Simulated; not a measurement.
**ZrS: geometry relaxation**

ZrS (P1, 2 atoms in the cell), computed with DFT r2SCAN, scalar-relativistic, plane waves, PAW, no spin polarisation.

The structure derives from an entry of the Crystallography Open Database. It belongs to a series of runs on one base structure; here: cell sheared at random, sigma 0.1, atoms nudged by 0.01 A; relaxed back. Figures and captions count atoms from 1; the log counts them from 0 in places.

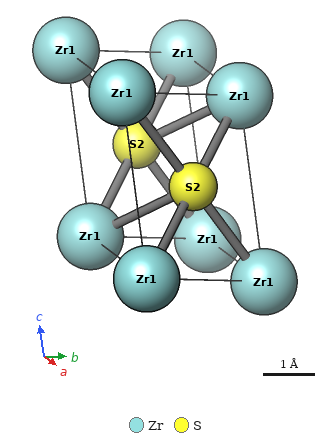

**Figure 1.** The input geometry (ball-and-stick view of the reduced cell, seen slightly off an axis; atoms are numbered from 1 in the order of the input). Near neighbours in the crystal (not all of them lie inside the picture): Zr has 6 S at 2.52 to 2.74 Å; S has 6 Zr at 2.52 to 2.74 Å.

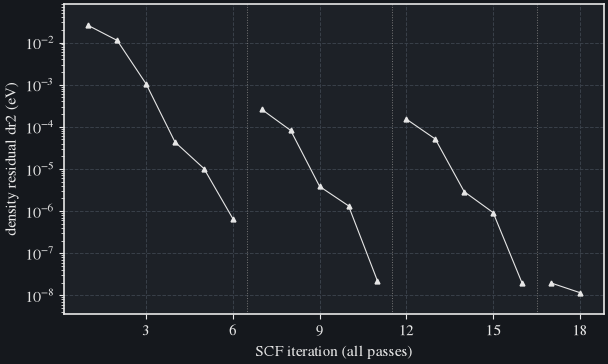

**Figure 2.** Convergence of the self-consistent field: density residual dr2 against the SCF iteration. Dotted lines part the SCF passes that the log prints in full.

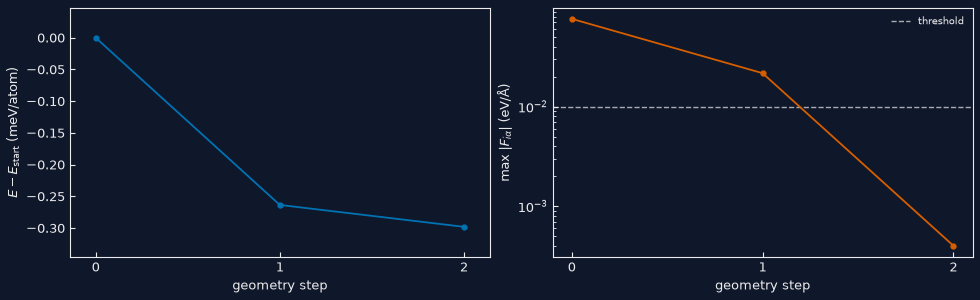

**Figure 3.** Progress of the relaxation, step by step (the first geometry is step 0 here and step 1 in the log). The largest moves, 0.007 Å, are those of Zr1 and S2. Largest moves by element: Zr 0.007 Å, S 0.007 Å. The lattice vectors keep their values. Among the contacts that change: Zr1–S2 2.617 → 2.606 Å. The space group (tolerance 0.01 Å) goes from P1 (No. 1) to P-1 (No. 2). After 2 geometry steps the energy has fallen by 0.3 meV per atom. Largest force component: 0.076 eV/Å at the start, 0.0004 eV/Å at the end. (Atoms are counted from 1 in the order of the input.)

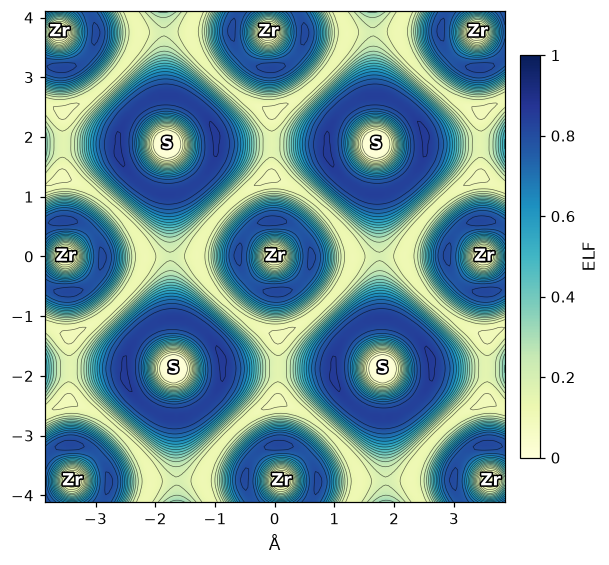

**Figure 4.** Electron localisation function on the (100) plane of the conventional cell. Atoms in the plane: Zr and S. Zr–S (2.53 Å): the ELF is about 0.25 at the midpoint (no shared pair; the contact is polar). Zr–S (2.61 Å): the ELF is about 0.25 at the midpoint; a polar contact without a shared pair, in a metal. The strong features right at Zr lie inside the PAW spheres (semicore, d or f shells) and say nothing about bonding. In a PAW calculation such maps are meaningful between the atoms, not at the nuclei.

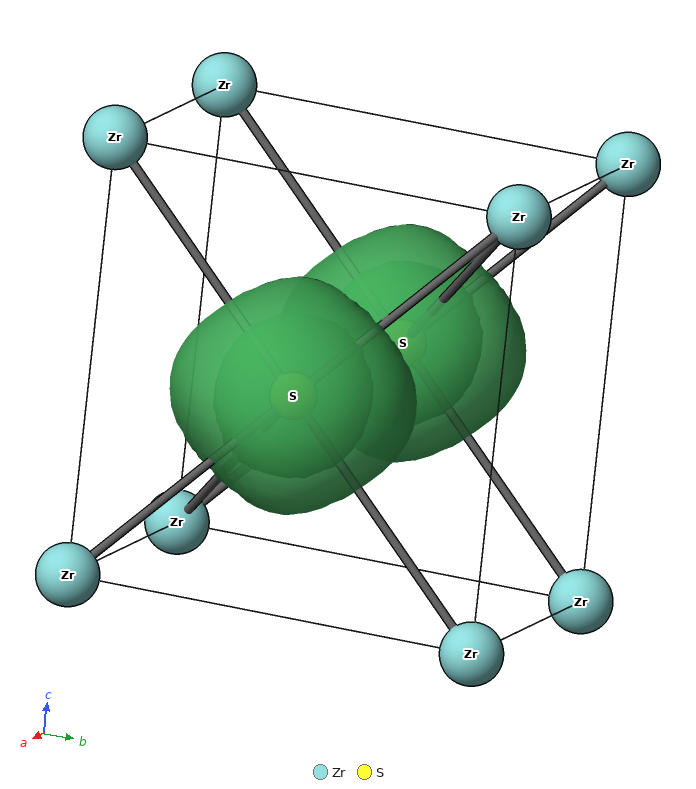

**Figure 5.** Isosurface of the electron localisation function at 0.8 (green), seen slightly off an axis. Core shells and regions of very low density are left out. Sticks mark near contacts. The outline is the cell set on symmetry axes. Values along some short contacts: Zr–S (2.53 Å): the ELF is about 0.25 at the midpoint; no shared pair; the contact is polar. Zr–S (2.61 Å): the ELF is about 0.25 at the midpoint (no shared pair; the contact is polar).

The input and output of the run follow.

Input file
```yaml
crystal:
  lattice:
    - [-0.1821872776, 2.4820248956, 2.5987685543]
    - [2.248995848, -0.0342333363, 2.450814613]
    - [2.6024832951, 2.6875584014, -0.3877207834]
  atoms:
    - { symbol: Zr, position: [-0.0002490605, -0.0009844356, 0.0021101848] }
    - { symbol: S, position: [0.5002490605, 0.5009844356, 0.4978898152] }
basis:
  ecutwfc: 500
kpoints:
  mp_grid: { grid: [12, 12, 12] }
hamiltonian:
  xc: r2scan
scf:
  occupations: { method: gaussian, width: 0.15 }
output:
  forces: true
  stress: true
  eigenvalues: true
  write_density: true
  write_potential: true
  elf: true
  volumetric_format: npy
relax:
  adjacent_minimum: "off"
  f_tol: 0.01
  max_steps: 80
```

Launched with:
```bash
dft run input.yaml --threads 1 --pin off --max-ram 2560MiB --backend cpu --events-out ev --progress --plain --runs-dir out
```

The program's output
```
Warning: output.stress: scf.convergence.dr2_threshold = 1e-7 eV (the SCF's general default) is looser than the 2e-10 eV advised for a printed stress (1e-10 eV for each atom of the cell: 2). What an SCF threshold leaves in a stress goes as its square root, and in the free energy as the threshold itself, and one threshold admits the most on a small cell: of the crystals measured, under no hybrid functional and no lock of the moments, on runs that ended without the residual-converged pass, on stresses that held no estimate of that error, the worst erred by over 100 MPa in a component at 1e-7 eV an atom and by under 5 at 1e-10. Every solve of this run answers to scf.convergence.dr2_threshold, and the tensor of one is reported: a single SCF on the reported geometry and on this run's grids (its basis.xc_grid and basis.ecutrho_ratio typed), with scf.convergence.dr2_threshold at 2e-10 eV or tighter, prints it and tightens no other solve. Else set scf.convergence.dr2_threshold to 2e-10 eV or tighter. The threshold is an SCF's pass mark: one that does not reach it within its budget of iterations ends unconverged, or closes short of it on a stop that the run arms, and scf.convergence.dr2_threshold's page says what that costs each kind of run
Engine: dft, x86_64-unknown-linux-gnu
Pseudopotentials: kind: paw
Pseudopotential: Zr, paw, valence charge 12, recommended cutoff 500 eV (meta_gga), Zr.paw
Pseudopotential: S, paw, valence charge 6, recommended cutoff 500 eV (meta_gga), S.paw
Functional definition: r2SCAN
  parameter k0 = 0.174
  parameter k1 = 0.065
  parameter a1 = 4.9479
  exchange = r2scan_x(k0 = k0, k1 = k1, a1 = a1)
  correlation = r2scan_c
Crystal: 2 atoms, lattice volume = 35.132 Å³
Basis set: ecut = 500 eV, 899 PW (Γ), exchange–correlation on 108×100×120 points (64 copies of the dense FFT grid, shifted against one another)
Bands: 13, of which v1, the nominal top of the filled ones, is band 9 counted from 1 (8 counted from 0)
Symmetry: 1 space group operations
Space group: P1 (ITA 1), of the structure as read, at distance tolerance 3.3e-5 Å
k-points: 868 of 1728 (time reversal used)
Non-local potential: Zr, projectors of the file, l = 0: 3, l = 1: 2, l = 2: 2, l = 3: 2
Non-local potential: S, projectors of the file, l = 0: 2, l = 1: 2, l = 2: 2
PAW form: soft (Blöchl's): semilocal exchange-correlation on the pseudo side does not see the compensation charge
PAW frozen core: Zr, regenerated for the run's functional (the file was generated under x = pbe(κ = 0.804, μ = 0.2195149727645171), c = pbe(β = 0.06672455060314922))
PAW frozen core: S, regenerated for the run's functional (the file was generated under x = pbe(κ = 0.804, μ = 0.2195149727645171), c = pbe(β = 0.06672455060314922))
PAW one-centre angular grid: Zr, 590 points (default); XC on 160 Gauss nodes
PAW one-centre angular grid: S, 302 points (default); XC on 160 Gauss nodes
Initial density: superposition of atomic densities (neutral atoms: chi_scale 0, normalization atom), corrected by the library's trained network
Initial wavefunctions: pseudopotential atomic-orbital guess
Functional: x = r2scan, c = r2scan; τ floored in thin density (d = 2e-4 eV/Å³)
SCF iter   1: F=—  HF=-5103.700791 eV  |F-HF|=—  |Δ(HF+E_count)|=         —  Δρ=8.60e-3  dr2=2.54e-2  dr2_τ=2.03e-2  ethr=1.77e-3  ⟨swp⟩=5.2  Hψ=150035  notcnv=0  defer=1
automatic band count: the SCF goes on with 17 bands, as 13 were too few: the levels above may hold too much charge
preconditioner: auto → Kerker (q_TF=auto, 2.441 Å⁻¹)  [metal: Δε(μ)=0.001 eV  Ē_g=12.347 eV  σ=0.150 eV  W_gap=0.00  n_scr=12 (ndim 8)  ℏωp=19.8 eV  f_vac=0.000  D(μ)=1.33/eV (n_scr^D=14)]
SCF iter   2: F=—  HF=-5103.772017 eV  |F-HF|=—  |Δ(HF+E_count)|=   7.12e-2  Δρ=5.75e-3  dr2=1.12e-2  dr2_τ=2.15e-4  ethr=1.41e-4  ⟨swp⟩=2.0  Hψ=30710  notcnv=0  defer=2236
SCF iter   3: F=—  HF=-5103.772433 eV  |F-HF|=—  |Δ(HF+E_count)|=   4.16e-4  Δρ=1.49e-3  dr2=1.04e-3  dr2_τ=1.43e-4  ethr=6.25e-5  ⟨swp⟩=2.7  Hψ=20588  notcnv=0  defer=2236
SCF iter   4: F=—  HF=-5103.772315 eV  |F-HF|=—  |Δ(HF+E_count)|=   1.17e-4  Δρ=4.22e-4  dr2=4.33e-5  dr2_τ=3.51e-6  ethr=5.75e-6  ⟨swp⟩=2.2  Hψ=17116  notcnv=0  defer=2236
SCF iter   5: F=—  HF=-5103.772364 eV  |F-HF|=—  |Δ(HF+E_count)|=   4.86e-5  Δρ=1.62e-4  dr2=1.02e-5  dr2_τ=3.15e-7  ethr=2.40e-7  ⟨swp⟩=2.3  Hψ=18120  notcnv=0  defer=2236
SCF iter   6: F=-5103.772373 eV  HF=-5103.772372 eV  |F-HF|=2.94e-7  |Δ(HF+E_count)|=   8.64e-6  Δρ=3.64e-5  dr2=6.58e-7  dr2_τ=1.26e-8  ethr=1.39e-8  ⟨swp⟩=14.2  Hψ=113134  notcnv=0
SCF 1 converged in 6 iterations: F = -5103.772373 eV  dr2 = 6.58e-7
  Residual-converged pass: ⟨swp⟩=1.0  Hψ=18247  notcnv=0  max |occ|·‖R‖ = 7.1e-9 eV (tolerance 1.0e-8 eV)  dr2=6.58e-7  dr2_τ=1.26e-8  dr2_onsite=4.07e-9  max |Δocc| = 4.6e-10
  greatest PAW one-centre occupation: 0.989 electrons in one spin orbital (limit 2), on the Zr atom at site 0 (counted from 0), in its partial waves of l = 0
relax step   1: F+E_penalty+E_count = -5103.77237273 eV  Δ(F+E_penalty+E_count) = +0.000e0 eV  max|allowed force component| = 7.612e-2 eV/Å  Δτ_max = 0.0000 Å  (6 SCF iters, dr2 threshold 2.50e-6 eV, accepted)
Bands: 17, of which v1, the nominal top of the filled ones, is band 9 counted from 1 (8 counted from 0)
Initial density: handed on by an earlier stage of this run
Initial wavefunctions: those handed on with the density
iter 1 solved again at ethr=1.39e-6 eV; its pass at ethr=3.10e-3 eV (dr2=2.50e-4 eV) is discarded
SCF iter   1: F=—  HF=-5103.772357 eV  |F-HF|=—  |Δ(HF+E_count)|=         —  Δρ=7.22e-4  dr2=2.58e-4  dr2_τ=1.31e-3  ethr=1.39e-6  ⟨swp⟩=1.7  Hψ=52083  notcnv=0  defer=2227
preconditioner: auto → Kerker (q_TF=auto, 2.441 Å⁻¹)  [metal: Δε(μ)=0.001 eV  Ē_g=12.253 eV  σ=0.150 eV  W_gap=0.00  n_scr=12 (ndim 8)  ℏωp=19.8 eV  f_vac=0.000  D(μ)=1.37/eV (n_scr^D=14)]
SCF iter   2: F=—  HF=-5103.772916 eV  |F-HF|=—  |Δ(HF+E_count)|=   5.59e-4  Δρ=3.97e-4  dr2=8.19e-5  dr2_τ=1.45e-6  ethr=1.39e-6  ⟨swp⟩=2.1  Hψ=20073  notcnv=0  defer=2227
SCF iter   3: F=—  HF=-5103.772898 eV  |F-HF|=—  |Δ(HF+E_count)|=   1.79e-5  Δρ=1.03e-4  dr2=3.84e-6  dr2_τ=1.59e-7  ethr=4.55e-7  ⟨swp⟩=2.0  Hψ=15792  notcnv=0  defer=2227
SCF iter   4: F=—  HF=-5103.772899 eV  |F-HF|=—  |Δ(HF+E_count)|=   9.24e-7  Δρ=6.46e-5  dr2=1.33e-6  dr2_τ=4.95e-8  ethr=2.13e-8  ⟨swp⟩=1.1  Hψ=12953  notcnv=0  defer=2227
SCF iter   5: F=-5103.772900 eV  HF=-5103.772900 eV  |F-HF|=2.09e-8  |Δ(HF+E_count)|=   5.98e-7  Δρ=8.37e-6  dr2=2.20e-8  dr2_τ=1.22e-9  ethr=2.01e-9  ⟨swp⟩=11.7  Hψ=96813  notcnv=0
SCF 2 converged in 5 iterations: F = -5103.772900 eV  dr2 = 2.20e-8
relax step   2: F+E_penalty+E_count = -5103.77289986 eV  Δ(F+E_penalty+E_count) = -5.271e-4 eV  max|allowed force component| = 2.169e-2 eV/Å  Δτ_max = 0.0045 Å  (5 SCF iters, dr2 threshold 3.62e-7 eV, accepted)
SCF iter   1: F=—  HF=-5103.772568 eV  |F-HF|=—  |Δ(HF+E_count)|=         —  Δρ=5.47e-4  dr2=1.52e-4  dr2_τ=9.52e-4  ethr=1.06e-5  ⟨swp⟩=2.2  Hψ=34988  notcnv=0  defer=1940
SCF iter   2: F=—  HF=-5103.772978 eV  |F-HF|=—  |Δ(HF+E_count)|=   4.10e-4  Δρ=3.11e-4  dr2=5.13e-5  dr2_τ=9.37e-7  ethr=8.45e-7  ⟨swp⟩=2.7  Hψ=30220  notcnv=0  defer=1911
SCF iter   3: F=—  HF=-5103.772968 eV  |F-HF|=—  |Δ(HF+E_count)|=   9.58e-6  Δρ=8.64e-5  dr2=2.89e-6  dr2_τ=1.34e-7  ethr=2.85e-7  ⟨swp⟩=2.0  Hψ=15720  notcnv=0  defer=1911
SCF iter   4: F=—  HF=-5103.772969 eV  |F-HF|=—  |Δ(HF+E_count)|=   6.38e-7  Δρ=5.35e-5  dr2=9.21e-7  dr2_τ=4.48e-8  ethr=1.60e-8  ⟨swp⟩=1.0  Hψ=12626  notcnv=0  defer=1911
SCF iter   5: F=-5103.772969 eV  HF=-5103.772969 eV  |F-HF|=1.64e-8  |Δ(HF+E_count)|=   4.59e-7  Δρ=7.16e-6  dr2=1.97e-8  dr2_τ=8.50e-10  ethr=5.56e-10  ⟨swp⟩=11.5  Hψ=95829  notcnv=0
SCF 3 converged in 5 iterations: F = -5103.772969 eV  dr2 = 1.97e-8
relax step   3: F+E_penalty+E_count = -5103.77296935 eV  Δ(F+E_penalty+E_count) = -6.948e-5 eV  max|allowed force component| = 4.015e-4 eV/Å  Δτ_max = 0.0038 Å  (5 SCF iters, accepted)
iter 1 solved again at ethr=1.09e-10 eV; its pass at ethr=3.10e-3 eV (dr2=1.97e-8 eV) is discarded
SCF iter   1: F=—  HF=-5103.772969 eV  |F-HF|=—  |Δ(HF+E_count)|=         —  Δρ=7.16e-6  dr2=1.97e-8  dr2_τ=8.50e-10  ethr=1.09e-10  ⟨swp⟩=1.0  Hψ=67304  notcnv=0
preconditioner: auto → Kerker (q_TF=auto, 2.441 Å⁻¹)  [metal: Δε(μ)=0.001 eV  Ē_g=12.252 eV  σ=0.150 eV  W_gap=0.00  n_scr=12 (ndim 8)  ℏωp=19.8 eV  f_vac=0.000  D(μ)=1.37/eV (n_scr^D=14)]
SCF iter   2: F=-5103.772969 eV  HF=-5103.772969 eV  |F-HF|=8.97e-9  |Δ(HF+E_count)|=   9.70e-9  Δρ=5.16e-6  dr2=1.16e-8  dr2_τ=1.67e-10  ethr=1.09e-10  ⟨swp⟩=6.9  Hψ=55995  notcnv=0
SCF 4 converged in 2 iterations: F = -5103.772969 eV  dr2 = 1.16e-8
SCF converged after 2 iterations
Free energy (F): -5103.772969 eV
Harris-Foulkes:  -5103.772969 eV  (|F-HF|=8.97e-9)
Internal energy: -5103.757587 eV  (E = F + TS)
E sigma→0 (E₀):  -5103.765278 eV
Entropy (-TS):   -0.015382 eV (-7.691 meV/atom)
Fermi energy:    15.111255 eV
--- Per-component energies (eV) ---
  E_band       = -75.679839
  E_kinetic    = 445.419248
  E_local      = -680.117048  (includes V_loc(G=0)·N_el)
  E_nonlocal   = 107.506659
  E_hartree    = 214.933503
  E_xc         = -250.085236
  E_vxc        = -308.976731  (∫ρ·V_xc dr)
  E_paw        = -3580.644156  (= ΣΔE_a)
  E_vpaw       = -86.129522  (= ΣTr[D̂ρ^β])
  E_aug_tail   = 0.000011  (compensation charges beyond the density's cutoff)
  E_vtau       = 16.750523  (kinetic-family band-sum trace: ∫τ·v_τ [+ j·A + Jᵃ·Aᵃ] dr)
  E_ewald      = -1360.496061
  E_core_change = -0.274508  (= ΣΔE_core)
  E_smearing   = -0.015382  (= −TS)
  E_closure    = 0.000000  (closes the sum)
  Σ components = -5103.772969   (vs F -5103.772969, Δ=0.00e0)
--- Forces (eV/Å), atoms counted from 1 ---
  atom   1  Zr     0.00000702    -0.00006653     0.00037130
  atom   2  S     -0.00002021     0.00006835    -0.00037430
  max |Σ_I F_I| component: 1.32e-5 eV/Å
--- Stress (GPa, compression-positive) ---
       15.765879      -0.792323       2.288613
       -0.792323       2.355812       1.106072
        2.288613       1.106072      -4.763577
  P = ⅓ Tr σ = 4.4527 GPa (44.527 kbar)
--- Band table (eV; the first three rows and the last of 868) ---
  k-point 0: bands = ["-36.5539", "-13.9734", "-13.8023", "-13.6306", "-1.6440", "10.6959", "11.5410", "12.2417", "12.4557", "13.6065", "14.8033", "14.8929", "15.3123", "18.4671", "23.3455", "26.3416", "27.1178"]
  k-point 1: bands = ["-36.5529", "-13.9940", "-13.8024", "-13.6317", "-1.5630", "10.1524", "11.2405", "11.9799", "12.9207", "13.8541", "15.1293", "15.1826", "15.4480", "18.7055", "23.4295", "25.8041", "26.6896"]
  k-point 2: bands = ["-36.5500", "-14.0500", "-13.8025", "-13.6348", "-1.3348", "9.1792", "10.6723", "11.4719", "13.6853", "14.2866", "15.5659", "15.8643", "16.2648", "19.3371", "23.3439", "25.0588", "25.8625"]
  k-point 867: bands = ["-36.4978", "-14.2261", "-13.9721", "-13.8465", "0.3463", "6.7187", "7.9557", "8.9825", "15.8820", "16.9539", "17.2661", "18.9548", "19.9677", "21.1251", "21.7995", "22.3708", "25.6272"]
--- Relaxed structure (3 steps of the walk, 3 accepted, 0 SCFs on fresh bases) ---
  F+E_penalty+E_count = -5103.77296935 eV   max|allowed force component| = 4.015e-4 eV/Å
  atoms:
    - { symbol: Zr, position: [-3.900292893814375e-5, -5.317971623480407e-5, 3.3739084380454857e-5] }
    - { symbol: S, position: [0.500039002928938, 0.5000531797162352, 0.4999662609156194] }
```

Trajectory as extended XYZ (Å, eV, eV/Å), 3 frames, from step=1 to step=3
```
2
Lattice="-0.1822 2.4820 2.5988 2.2490 -0.0342 2.4508 2.6025 2.6876 -0.3877" Properties=species:S:1:pos:R:3:forces:R:3 step=1 energy=-5103.77237
Zr    0.0033    0.0051   -0.0039   -0.0761  -0.0560   0.0152
S     2.3313    2.5626    2.3348    0.0761   0.0560  -0.0152
2
Lattice="-0.1822 2.4820 2.5988 2.2490 -0.0342 2.4508 2.6025 2.6876 -0.3877" Properties=species:S:1:pos:R:3:forces:R:3 step=2 energy=-5103.77290
Zr    0.0001    0.0020   -0.0035   -0.0110  -0.0217   0.0071
S     2.3345    2.5657    2.3344    0.0110   0.0217  -0.0071
2
Lattice="-0.1822 2.4820 2.5988 2.2490 -0.0342 2.4508 2.6025 2.6876 -0.3877" Properties=species:S:1:pos:R:3:forces:R:3 step=3 energy=-5103.77297
Zr    0.0000    0.0000   -0.0002    0.0000  -0.0001   0.0004
S     2.3347    2.5677    2.3312    0.0000   0.0001  -0.0004
```

Key numbers

- outcome: converged
- space group (tolerance 0.01 Å): P1 (1) → P-1 (2)
- electrons treated: 18
- free energy: −5103.7730 eV
- Fermi energy: 15.111 eV
- gap on the k-point mesh: none (metallic)
- pressure: 4.45 GPa
- final volume: 35.13 Å³
- largest force (length of the vector) at the end: under 0.001 eV/Å
- final cell: a = 3.598 Å, b = 3.327 Å, c = 3.761 Å, α = 67.39°, β = 67.45°, γ = 60.61°
- hardware: 1 thread of AMD EPYC (Zen 5), 32 GiB of memory available, shared host
- wall time: 1.9 min
- peak memory: 1.3 GiB

Warnings of the run: the SCF threshold is looser than advised for the printed stress.
